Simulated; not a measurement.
## YAl$_{14}$N$_{16}$: nudged elastic band (part 3 of 6)

The same run, continued: YAl$_{14}$N$_{16}$ (defect cell, 31 atoms in the cell); DFT PBE, scalar-relativistic, plane waves, PAW, spin-polarised; cutoff 420 eV, 2×2×2 k-mesh, Gaussian smearing of 0.02 eV, collinear spins. The structure derives from a Materials Project entry. It belongs to a series of runs on one base structure; here: climbing-image band for the jump of Y by 2.73 A.

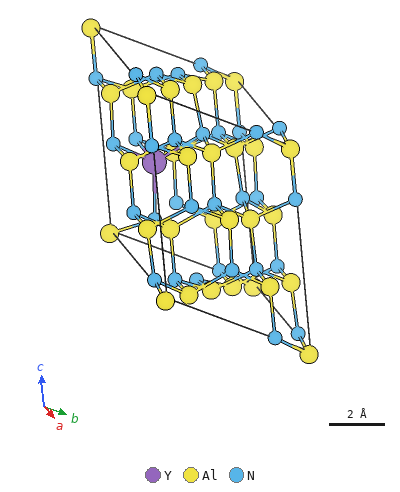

**Figure 1.** The starting structure (ball-and-stick view of the cell of the calculation, seen slightly off an axis). An atom can appear more than once, as a periodic image.

**What the program printed, continued**
```
SCF iter  66: F=—  HF=-17550.317027 eV  |F-HF|=—  |Δ(HF+E_count)|=   6.52e-5  Δρ=1.42e-3 (↑1.42e-3 ↓1.04e-3)  dr2=1.55e-3  dr2_m=4.63e-3  M=1.875 μB ∫|m|=2.510 μB  β_m=0.02  ethr=1.60e-6  ⟨swp⟩=1.0  Hψ=616  notcnv=0  defer=219
SCF iter  67: F=—  HF=-17550.317021 eV  |F-HF|=—  |Δ(HF+E_count)|=   6.08e-6  Δρ=1.16e-3 (↑1.16e-3 ↓9.89e-4)  dr2=5.43e-4  dr2_m=3.56e-3  M=1.894 μB ∫|m|=2.506 μB  β_m=0.05  ethr=1.16e-6  ⟨swp⟩=1.0  Hψ=573  notcnv=0  defer=219
SCF iter  68: F=—  HF=-17550.316715 eV  |F-HF|=—  |Δ(HF+E_count)|=   3.06e-4  Δρ=8.10e-4 (↑8.10e-4 ↓6.88e-4)  dr2=2.75e-4  dr2_m=1.73e-3  M=1.939 μB ∫|m|=2.490 μB  β_m=0.06  ethr=4.08e-7  ⟨swp⟩=1.5  Hψ=584  notcnv=0  defer=219
SCF iter  69: F=—  HF=-17550.316734 eV  |F-HF|=—  |Δ(HF+E_count)|=   1.91e-5  Δρ=1.14e-3 (↑1.14e-3 ↓7.68e-4)  dr2=1.56e-3  dr2_m=2.73e-3  M=1.912 μB ∫|m|=2.492 μB  β_m=0.02  ethr=2.07e-7  ⟨swp⟩=1.8  Hψ=582  notcnv=0  defer=219
SCF iter  70: F=—  HF=-17550.316745 eV  |F-HF|=—  |Δ(HF+E_count)|=   1.17e-5  Δρ=1.03e-3 (↑1.03e-3 ↓7.44e-4)  dr2=1.02e-3  dr2_m=2.39e-3  M=1.921 μB ∫|m|=2.493 μB  β_m=0.01  ethr=2.07e-7  ⟨swp⟩=1.9  Hψ=581  notcnv=0  defer=219
SCF iter  71: F=—  HF=-17550.317117 eV  |F-HF|=—  |Δ(HF+E_count)|=   3.71e-4  Δρ=1.51e-3 (↑1.51e-3 ↓1.11e-3)  dr2=2.00e-3  dr2_m=5.25e-3  M=1.863 μB ∫|m|=2.512 μB  β_m=0.01  ethr=2.07e-7  ⟨swp⟩=1.5  Hψ=775  notcnv=0  defer=219
SCF iter  72: F=—  HF=-17550.316692 eV  |F-HF|=—  |Δ(HF+E_count)|=   4.25e-4  Δρ=7.41e-4 (↑7.41e-4 ↓6.70e-4)  dr2=2.63e-4  dr2_m=1.52e-3  M=1.946 μB ∫|m|=2.489 μB  β_m=0.01  ethr=2.07e-7  ⟨swp⟩=2.2  Hψ=993  notcnv=0  defer=219
SCF iter  73: F=—  HF=-17550.316467 eV  |F-HF|=—  |Δ(HF+E_count)|=   2.24e-4  Δρ=1.36e-4 (↑1.23e-4 ↓1.36e-4)  dr2=5.17e-5  dr2_m=4.09e-5  M=2.026 μB ∫|m|=2.461 μB  β_m=0.04  ethr=1.98e-7  ⟨swp⟩=2.0  Hψ=996  notcnv=0  defer=219
SCF iter  74: F=—  HF=-17550.316363 eV  |F-HF|=—  |Δ(HF+E_count)|=   1.04e-4  Δρ=1.35e-4 (↑1.32e-4 ↓1.35e-4)  dr2=4.43e-5  dr2_m=4.50e-5  M=2.025 μB ∫|m|=2.461 μB  β_m=0.52  ethr=3.89e-8  ⟨swp⟩=1.0  Hψ=627  notcnv=0  defer=219
SCF iter  75: F=—  HF=-17550.316382 eV  |F-HF|=—  |Δ(HF+E_count)|=   1.85e-5  Δρ=3.20e-4 (↑3.20e-4 ↓1.88e-4)  dr2=2.15e-4  dr2_m=1.91e-4  M=2.004 μB ∫|m|=2.463 μB  β_m=0.76  ethr=3.33e-8  ⟨swp⟩=2.0  Hψ=1029  notcnv=0  defer=219  recentre
SCF iter  76: F=—  HF=-17550.316422 eV  |F-HF|=—  |Δ(HF+E_count)|=   4.06e-5  Δρ=5.60e-4 (↑5.60e-4 ↓3.27e-4)  dr2=6.58e-4  dr2_m=5.77e-4  M=1.981 μB ∫|m|=2.470 μB  β_m=0.62  ethr=3.33e-8  ⟨swp⟩=2.6  Hψ=952  notcnv=0  defer=219
SCF iter  77: F=—  HF=-17550.316380 eV  |F-HF|=—  |Δ(HF+E_count)|=   4.25e-5  Δρ=2.62e-4 (↑2.62e-4 ↓1.70e-4)  dr2=1.10e-4  dr2_m=1.40e-4  M=2.010 μB ∫|m|=2.464 μB  β_m=0.80  ethr=3.33e-8  ⟨swp⟩=2.4  Hψ=952  notcnv=0  defer=219
SCF iter  78: F=—  HF=-17550.316413 eV  |F-HF|=—  |Δ(HF+E_count)|=   3.32e-5  Δρ=5.17e-4 (↑5.17e-4 ↓3.02e-4)  dr2=6.05e-4  dr2_m=4.86e-4  M=1.986 μB ∫|m|=2.469 μB  β_m=0.56  ethr=3.33e-8  ⟨swp⟩=1.5  Hψ=590  notcnv=0  defer=219  recentre
SCF iter  79: F=—  HF=-17550.316378 eV  |F-HF|=—  |Δ(HF+E_count)|=   3.54e-5  Δρ=2.40e-4 (↑2.40e-4 ↓1.46e-4)  dr2=1.21e-4  dr2_m=1.09e-4  M=2.014 μB ∫|m|=2.463 μB  β_m=0.53  ethr=3.33e-8  ⟨swp⟩=1.4  Hψ=576  notcnv=0  defer=219
SCF iter  80: F=—  HF=-17550.316380 eV  |F-HF|=—  |Δ(HF+E_count)|=   2.61e-6  Δρ=2.54e-4 (↑2.54e-4 ↓1.55e-4)  dr2=1.18e-4  dr2_m=1.24e-4  M=2.012 μB ∫|m|=2.464 μB  β_m=0.41  ethr=3.33e-8  ⟨swp⟩=1.0  Hψ=573  notcnv=0  defer=219
SCF iter  81: F=—  HF=-17550.316373 eV  |F-HF|=—  |Δ(HF+E_count)|=   7.10e-6  Δρ=1.27e-4 (↑1.27e-4 ↓8.05e-5)  dr2=2.46e-5  dr2_m=3.21e-5  M=2.052 μB ∫|m|=2.454 μB  β_m=0.36  ethr=3.33e-8  ⟨swp⟩=2.0  Hψ=781  notcnv=0  defer=219
SCF iter  82: F=—  HF=-17550.316373 eV  |F-HF|=—  |Δ(HF+E_count)|=   4.64e-8  Δρ=1.28e-4 (↑1.28e-4 ↓7.96e-5)  dr2=2.83e-5  dr2_m=3.21e-5  M=2.052 μB ∫|m|=2.454 μB  β_m=0.34  ethr=1.85e-8  ⟨swp⟩=1.0  Hψ=573  notcnv=0  defer=219
SCF iter  83: F=—  HF=-17550.316371 eV  |F-HF|=—  |Δ(HF+E_count)|=   2.56e-6  Δρ=4.72e-5 (↑4.72e-5 ↓2.88e-5)  dr2=4.25e-6  dr2_m=4.27e-6  M=2.044 μB ∫|m|=2.456 μB  β_m=0.43  ethr=1.85e-8  ⟨swp⟩=1.0  Hψ=573  notcnv=0  defer=219
iter 84 did not close the SCF: its close was put off for a magnetic moment that had not settled (scf_convergence_deferred on its scf_iter line)
SCF iter  84: F=-17550.316370 eV  HF=-17550.316370 eV  |F-HF|=1.70e-8  |Δ(HF+E_count)|=   3.66e-7  Δρ=6.53e-6 (↑6.53e-6 ↓4.50e-6)  dr2=5.64e-8  dr2_m=8.91e-8  M=2.038 μB ∫|m|=2.458 μB  β_m=0.42  ethr=7.52e-11  ⟨swp⟩=2.5  Hψ=1985  notcnv=0
SCF iter  85: F=—  HF=-17550.316370 eV  |F-HF|=—  |Δ(HF+E_count)|=   1.82e-8  Δρ=1.19e-5 (↑1.19e-5 ↓7.25e-6)  dr2=2.59e-7  dr2_m=2.71e-7  M=2.037 μB ∫|m|=2.458 μB  β_m=0.39  ethr=4.24e-11  ⟨swp⟩=1.5  Hψ=582  notcnv=0  defer=219  recentre
iter 86 did not close the SCF: its close was put off for a magnetic moment that had not settled (scf_convergence_deferred on its scf_iter line)
SCF iter  86: F=-17550.316370 eV  HF=-17550.316370 eV  |F-HF|=1.03e-8  |Δ(HF+E_count)|=   1.63e-8  Δρ=6.20e-6 (↑6.20e-6 ↓3.83e-6)  dr2=7.70e-8  dr2_m=7.38e-8  M=2.039 μB ∫|m|=2.457 μB  β_m=0.38  ethr=4.24e-11  ⟨swp⟩=1.6  Hψ=1627  notcnv=0
iter 87 did not close the SCF: its close was put off for a magnetic moment that had not settled (scf_convergence_deferred on its scf_iter line)
SCF iter  87: F=-17550.316370 eV  HF=-17550.316370 eV  |F-HF|=1.51e-9  |Δ(HF+E_count)|=   4.90e-9  Δρ=2.36e-6 (↑2.36e-6 ↓1.49e-6)  dr2=1.13e-8  dr2_m=1.08e-8  M=2.039 μB ∫|m|=2.458 μB  β_m=0.69  ethr=4.24e-11  ⟨swp⟩=1.1  Hψ=1398  notcnv=0
SCF iter  88: F=-17550.316370 eV  HF=-17550.316370 eV  |F-HF|=1.14e-9  |Δ(HF+E_count)|=  4.04e-10  Δρ=1.11e-6 (↑1.11e-6 ↓7.01e-7)  dr2=3.27e-9  dr2_m=2.29e-9  M=2.039 μB ∫|m|=2.458 μB  ethr=8.51e-12  ⟨swp⟩=1.0  Hψ=1399  notcnv=0
The SCF converged. Along the directions that its mixing steps explored, a Ritz value of the dielectric operator 1 − χ₀K read negative at each of the last 4 readings (its real part and the size of its imaginary part sum to between -6.5 and -6.0).
SCF 2 converged in 88 iterations: F = -17550.316370 eV  dr2 = 3.27e-9
[... from here on the iterations of each SCF are left out, up to the last one ...]
NSCF: frozen V_eff on 4 k-points
NEB end point (image 0): max|allowed force component| = 4.869e-3 eV/Å (the criterion of neb.relax_end_points is 1.000e-2)
WARN: NEB end point (image 4): max|allowed force component| = 2.866e-1 eV/Å (the criterion of neb.relax_end_points is 1.000e-2). That is over neb.f_tol: it is no minimum, so the barrier can be far off. Relax it first
NEB image 1
Initial density: handed on by an earlier stage of this run
Starting moments: Σ|m| = 1.89 μB on 4 of 31 sites; this step starts from the density that it was given
Initial wavefunctions: those handed on with the density
preconditioner: auto → Resta (q_TF=auto, 2.332 Å⁻¹)  ε∞=4.1  [insulator: Δε(μ)=0.162 eV  Ē_g=12.965 eV  σ=0.020 eV  W_gap=1.00  n_scr=78 (ndim 8)  ℏωp=22.8 eV  f_vac=0.000  D(μ)=0.00/eV (n_scr^D=0)  ε∞_Penn≈4.1]
spin=Collinear: Resta preconditioning applied to the charge; magnetization (m = ρ↑ − ρ↓) channel mixes plain (no charge-response kernel on spin).
SCF 3 converged in 18 iterations: F = -17547.085773 eV  dr2 = 1.11e-8
NEB image 3
preconditioner: auto → Resta (q_TF=auto, 2.332 Å⁻¹)  ε∞=4.1  [insulator: Δε(μ)=0.261 eV  Ē_g=12.965 eV  σ=0.020 eV  W_gap=1.00  n_scr=78 (ndim 8)  ℏωp=22.8 eV  f_vac=0.000  D(μ)=0.00/eV (n_scr^D=0)  ε∞_Penn≈4.1]
spin=Collinear: Resta preconditioning applied to the charge; magnetization (m = ρ↑ − ρ↓) channel mixes plain (no charge-response kernel on spin).
SCF 4 converged in 21 iterations: F = -17547.086000 eV  dr2 = 1.14e-8
NEB image 2
preconditioner: auto → Resta (q_TF=auto, 2.332 Å⁻¹)  ε∞=4.1  [insulator: Δε(μ)=0.041 eV  Ē_g=13.001 eV  σ=0.020 eV  W_gap=0.85  n_scr=78 (ndim 8)  ℏωp=22.8 eV  f_vac=0.000  D(μ)=6.27/eV (n_scr^D=42)  ε∞_Penn≈4.1]
spin=Collinear: Resta preconditioning applied to the charge; magnetization (m = ρ↑ − ρ↓) channel mixes plain (no charge-response kernel on spin).
preconditioner: auto → Kerker (q_TF=auto, 2.332 Å⁻¹)  [metal: Δε(μ)=0.014 eV  Ē_g=13.021 eV  σ=0.020 eV  W_gap=0.37  n_scr=78 (ndim 8)  ℏωp=22.8 eV  f_vac=0.000  D(μ)=24.19/eV (n_scr^D=248)]
spin=Collinear: Kerker preconditioning applied to the charge; magnetization (m = ρ↑ − ρ↓) channel mixes plain (no charge-response kernel on spin).
preconditioner: auto → Resta (q_TF=auto, 2.332 Å⁻¹)  ε∞=4.1  [insulator: Δε(μ)=0.031 eV  Ē_g=13.041 eV  σ=0.020 eV  W_gap=0.71  n_scr=78 (ndim 8)  ℏωp=22.8 eV  f_vac=0.000  D(μ)=11.99/eV (n_scr^D=86)  ε∞_Penn≈4.1]
spin=Collinear: Resta preconditioning applied to the charge; magnetization (m = ρ↑ − ρ↓) channel mixes plain (no charge-response kernel on spin).
SCF 5 converged in 30 iterations: F = -17542.135109 eV  dr2 = 1.35e-8
NEB iter   1: max|band force component| = 3.695e1 eV/Å  barrier→ = 8.4316 eV  barrier← = 8.1813 eV  Δτ_max = 0.2000 Å  (172 SCF iters)
  M     (μB):  +3.0000  +1.5000  +1.0000  +1.5000  +2.0388
  M_abs (μB):   3.1889   2.1851   2.3548   2.1853   2.4623
NEB image 1
preconditioner: auto → Resta (q_TF=auto, 2.332 Å⁻¹)  ε∞=4.0  [insulator: Δε(μ)=0.067 eV  Ē_g=13.179 eV  σ=0.020 eV  W_gap=0.98  n_scr=78 (ndim 8)  ℏωp=23.0 eV  f_vac=0.000  D(μ)=0.88/eV (n_scr^D=0)  ε∞_Penn≈4.0]
spin=Collinear: Resta preconditioning applied to the charge; magnetization (m = ρ↑ − ρ↓) channel mixes plain (no charge-response kernel on spin).
the starting moments were not kept: 1 of 4 ended reversed and 3 kept their direction, counting a site from 0.1 of the cell's largest site moment. The largest reversed, site 26 (counted from 0, in the order of the report's site_moments_mub), started with +0.45 μB and closes at -1.5e-1 μB in its sphere.
SCF 6 converged in 14 iterations: F = -17549.280656 eV  dr2 = 7.46e-9
NEB image 2
preconditioner: auto → Resta (q_TF=auto, 2.332 Å⁻¹)  ε∞=4.0  [insulator: Δε(μ)=0.034 eV  Ē_g=13.235 eV  σ=0.020 eV  W_gap=0.75  n_scr=78 (ndim 8)  ℏωp=23.0 eV  f_vac=0.000  D(μ)=11.13/eV (n_scr^D=78)  ε∞_Penn≈4.0]
spin=Collinear: Resta preconditioning applied to the charge; magnetization (m = ρ↑ − ρ↓) channel mixes plain (no charge-response kernel on spin).
SCF 7 converged in 14 iterations: F = -17548.148635 eV  dr2 = 1.70e-8
NEB image 3
preconditioner: auto → Resta (q_TF=auto, 2.332 Å⁻¹)  ε∞=4.0  [insulator: Δε(μ)=0.070 eV  Ē_g=13.179 eV  σ=0.020 eV  W_gap=0.99  n_scr=78 (ndim 8)  ℏωp=23.0 eV  f_vac=0.000  D(μ)=0.64/eV (n_scr^D=0)  ε∞_Penn≈4.0]
spin=Collinear: Resta preconditioning applied to the charge; magnetization (m = ρ↑ − ρ↓) channel mixes plain (no charge-response kernel on spin).
the starting moments were not kept: 1 of 4 ended reversed and 1 kept their direction, counting a site from 0.1 of the cell's largest site moment. The largest reversed, site 26 (counted from 0, in the order of the report's site_moments_mub), started with +0.45 μB and closes at -1.5e-1 μB in its sphere.
SCF 8 converged in 15 iterations: F = -17549.284275 eV  dr2 = 2.64e-9
NEB iter   2: max|band force component| = 1.284e1 eV/Å  barrier→ = 2.4180 eV  barrier← = 2.1677 eV  Δτ_max = 0.1564 Å  (43 SCF iters)
[... from here on the SCF iterations and repeated set-up lines of each step are left out, up to the last step ...]
NEB image 1
SCF 9 converged in 14 iterations: F = -17549.921166 eV  dr2 = 2.94e-9
NEB image 2
SCF 10 converged in 14 iterations: F = -17549.567918 eV  dr2 = 1.30e-9
NEB image 3
SCF 11 converged in 13 iterations: F = -17549.931363 eV  dr2 = 3.06e-8
NEB iter   3: max|band force component| = 6.722e0 eV/Å  barrier→ = 0.9988 eV  barrier← = 0.7485 eV  Δτ_max = 0.1373 Å  (41 SCF iters)
NEB image 1
SCF 12 converged in 13 iterations: F = -17550.172851 eV  dr2 = 6.30e-9
NEB image 2
SCF 13 converged in 14 iterations: F = -17550.174677 eV  dr2 = 1.53e-8
NEB image 3
SCF 14 converged in 13 iterations: F = -17550.181655 eV  dr2 = 3.82e-9
NEB iter   4: max|band force component| = 2.278e0 eV/Å  barrier→ = 0.3938 eV  barrier← = 0.1435 eV  Δτ_max = 0.0601 Å  (40 SCF iters)
NEB image 1
SCF 15 converged in 11 iterations: F = -17550.204623 eV  dr2 = 8.37e-9
NEB image 2
SCF 16 converged in 16 iterations: F = -17550.298006 eV  dr2 = 7.64e-9
NEB image 3
SCF 17 converged in 11 iterations: F = -17550.226664 eV  dr2 = 1.04e-8
NEB iter   5: max|band force component| = 1.000e0 eV/Å  barrier→ = 0.3621 eV  barrier← = 0.1117 eV  Δτ_max = 0.0782 Å  (38 SCF iters)
NEB image 1
SCF 18 converged in 11 iterations: F = -17550.214622 eV  dr2 = 1.68e-8
NEB image 2
SCF 19 converged in 14 iterations: F = -17550.367935 eV  dr2 = 2.46e-8
NEB image 3
SCF 20 converged in 11 iterations: F = -17550.242844 eV  dr2 = 1.46e-8
NEB iter   6: max|band force component| = 3.791e-1 eV/Å  barrier→ = 0.3521 eV  barrier← = 0.1017 eV  CI = image 1  Δτ_max = 0.1976 Å  (36 SCF iters)
NEB image 1
SCF 21 converged in 15 iterations: F = -17550.114329 eV  dr2 = 2.41e-8
NEB image 2
SCF 22 converged in 10 iterations: F = -17550.313342 eV  dr2 = 2.38e-8
NEB image 3
SCF 23 converged in 11 iterations: F = -17550.271715 eV  dr2 = 6.56e-9
NEB iter   7: max|band force component| = 3.689e-1 eV/Å  barrier→ = 0.4523 eV  barrier← = 0.2020 eV  CI = image 1  Δτ_max = 0.1011 Å  (36 SCF iters)
NEB image 1
SCF 24 converged in 12 iterations: F = -17550.150753 eV  dr2 = 3.16e-9
NEB image 2
SCF 25 converged in 10 iterations: F = -17550.326338 eV  dr2 = 5.54e-9
NEB image 3
SCF 26 converged in 9 iterations: F = -17550.286644 eV  dr2 = 5.47e-8
NEB iter   8: max|band force component| = 5.704e-1 eV/Å  barrier→ = 0.4159 eV  barrier← = 0.1656 eV  CI = image 1  Δτ_max = 0.0504 Å  (31 SCF iters)
NEB image 1
SCF 27 converged in 12 iterations: F = -17550.169901 eV  dr2 = 9.19e-9
NEB image 2
SCF 28 converged in 9 iterations: F = -17550.316753 eV  dr2 = 1.49e-8
NEB image 3
SCF 29 converged in 10 iterations: F = -17550.295595 eV  dr2 = 2.84e-9
NEB iter   9: max|band force component| = 2.915e-1 eV/Å  barrier→ = 0.3968 eV  barrier← = 0.1465 eV  CI = image 1  Δτ_max = 0.0263 Å  (31 SCF iters)
NEB image 1
SCF 30 converged in 10 iterations: F = -17550.173542 eV  dr2 = 1.89e-9
NEB image 2
SCF 31 converged in 9 iterations: F = -17550.321352 eV  dr2 = 1.02e-8
NEB image 3
SCF 32 converged in 9 iterations: F = -17550.295571 eV  dr2 = 1.40e-8
NEB iter  10: max|band force component| = 6.452e-2 eV/Å  barrier→ = 0.3931 eV  barrier← = 0.1428 eV  CI = image 1  Δτ_max = 0.0384 Å  (28 SCF iters)
NEB image 1
SCF 33 converged in 10 iterations: F = -17550.173109 eV  dr2 = 1.06e-8
NEB image 2
SCF 34 converged in 9 iterations: F = -17550.331218 eV  dr2 = 2.69e-8
NEB image 3
SCF 35 converged in 9 iterations: F = -17550.290051 eV  dr2 = 6.74e-9
NEB iter  11: max|band force component| = 1.074e-1 eV/Å  barrier→ = 0.3936 eV  barrier← = 0.1433 eV  CI = image 1  Δτ_max = 0.0147 Å  (28 SCF iters)
NEB image 1
SCF 36 converged in 9 iterations: F = -17550.173276 eV  dr2 = 1.40e-9
NEB image 2
SCF 37 converged in 8 iterations: F = -17550.334073 eV  dr2 = 2.37e-8
NEB image 3
SCF 38 converged in 8 iterations: F = -17550.287068 eV  dr2 = 7.45e-9
NEB image 2
NEB image 3
NEB image 1
NEB iter  12: max|band force component| = 3.835e-2 eV/Å  barrier→ = 0.3934 eV  barrier← = 0.1431 eV  CI = image 1  Δτ_max = 0.0000 Å  (25 SCF iters)
NEB image 4, for a test of the images' electronic states
SCF 39 converged in 11 iterations: F = -17550.463234 eV  dr2 = 9.75e-8
NEB image 1, for a test of the images' electronic states
SCF 40 converged in 15 iterations: F = -17550.156268 eV  dr2 = 1.73e-8
NEB image 2, for a test of the images' electronic states
SCF 41 converged in 17 iterations: F = -17550.377885 eV  dr2 = 9.36e-9
NEB image 3, for a test of the images' electronic states
SCF 42 converged in 17 iterations: F = -17550.287068 eV  dr2 = 1.95e-8
NEB image 4, for a test of the images' electronic states
SCF 43 converged in 19 iterations: F = -17550.415499 eV  dr2 = 1.38e-9
NEB image 3, for a test of the images' electronic states
SCF 44 converged in 21 iterations: F = -17550.231230 eV  dr2 = 1.90e-8
NEB image 2, for a test of the images' electronic states
SCF 45 converged in 17 iterations: F = -17550.377885 eV  dr2 = 1.93e-8
NEB image 1, for a test of the images' electronic states
SCF 46 converged in 16 iterations: F = -17550.173276 eV  dr2 = 6.30e-9
NEB image 0, for a test of the images' electronic states
SCF 47 converged in 19 iterations: F = -17550.415522 eV  dr2 = 4.20e-9
NEB image 2, for a test of the images' electronic states
NEB iter  13: max|band force component| = 5.936e-1 eV/Å  barrier→ = 0.3934 eV  barrier← = 0.2900 eV  Δτ_max = 0.1667 Å  (0 SCF iters)
NEB image 1
SCF 48 converged in 11 iterations: F = -17550.190806 eV  dr2 = 1.82e-8
NEB image 2
SCF 49 converged in 9 iterations: F = -17550.419327 eV  dr2 = 2.64e-8
NEB image 3
SCF 50 converged in 11 iterations: F = -17550.243844 eV  dr2 = 4.83e-9
NEB iter  14: max|band force component| = 3.354e-1 eV/Å  barrier→ = 0.3759 eV  barrier← = 0.2724 eV  CI = image 1  Δτ_max = 0.1659 Å  (31 SCF iters)
NEB image 1
SCF 51 converged in 11 iterations: F = -17550.173283 eV  dr2 = 1.89e-8
NEB image 2
SCF 52 converged in 10 iterations: F = -17550.391268 eV  dr2 = 2.64e-9
NEB image 3
SCF 53 converged in 11 iterations: F = -17550.287200 eV  dr2 = 1.43e-8
NEB iter  15: max|band force component| = 5.136e-2 eV/Å  barrier→ = 0.3934 eV  barrier← = 0.2900 eV  CI = image 1  Δτ_max = 0.0129 Å  (32 SCF iters)
  M     (μB):  +3.0000  +1.0000  +1.0000  +1.0000  +1.0000
  M_abs (μB):   3.1889   2.7427   2.6938   2.7382   2.9014
NEB image 1
spin=Collinear: Resta preconditioning applied to the charge; magnetization (m = ρ↑ − ρ↓) channel mixes plain (no charge-response kernel on spin).
the starting moments were not kept: 1 of 4 ended reversed and 3 kept their direction, counting a site from 0.1 of the cell's largest site moment. The largest reversed, site 26 (counted from 0, in the order of the report's site_moments_mub), started with +0.45 μB and closes at -3.9e-1 μB in its sphere.
SCF 54 converged in 7 iterations: F = -17550.173293 eV  dr2 = 1.47e-9
```

Cost: a run of the PBE path search behind this (31 atoms in its input) needed 14 min of wall time on 4 threads of Arm Neoverse V2, with a peak memory of 2.1 GiB. Launch command: `dft run input.yaml --threads 4 --pin off --max-ram 8192MiB --backend cpu --events-out ev --progress --plain --runs-dir out`. The host was shared with other jobs. The program was a development build.
